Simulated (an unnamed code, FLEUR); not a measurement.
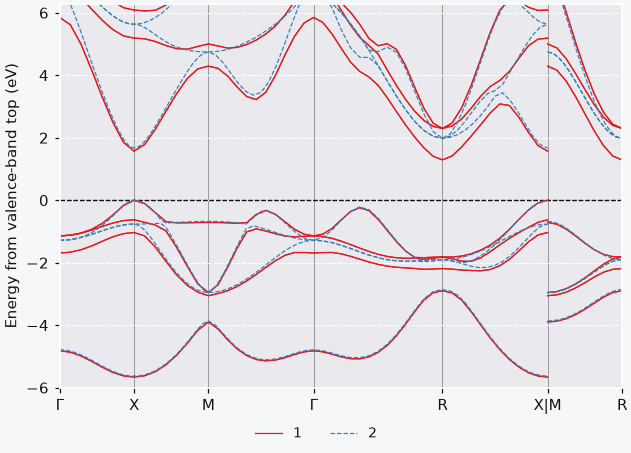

Band structures of CsCl-type TlBr, space group Pm-3m, 2 atoms in the cell (cubic a = 3.980 Å), by two methods on the same cell. Each is counted from its own valence-band top.

**Which curve is which? The methods: LDA (unnamed code), LDA+SOC (FLEUR).**

1 is LDA+SOC (FLEUR); 2 is LDA (unnamed code). LDA+SOC (FLEUR) gives a gap of 1.29 eV along the path and LDA (unnamed code) gives a gap of 1.67 eV along the path. Spin-orbit coupling splits levels that are degenerate without it.

Settings. LDA+SOC (FLEUR): all-electron, spin-orbit coupling, no magnetisation, 5×5×5 k mesh, Fermi-Dirac smearing of 0.05 eV (FLEUR). LDA (unnamed code): unnamed-code PAW, no spin polarisation, no spin-orbit coupling, 7×7×7 k mesh, 420 eV cutoff, Fermi-Dirac smearing of 0.05 eV (unnamed code).

The two runs differ in program as well. LDA (unnamed code): the PAW data sets were made with another functional. LDA, GGA and most meta-GGA functionals understate gaps.
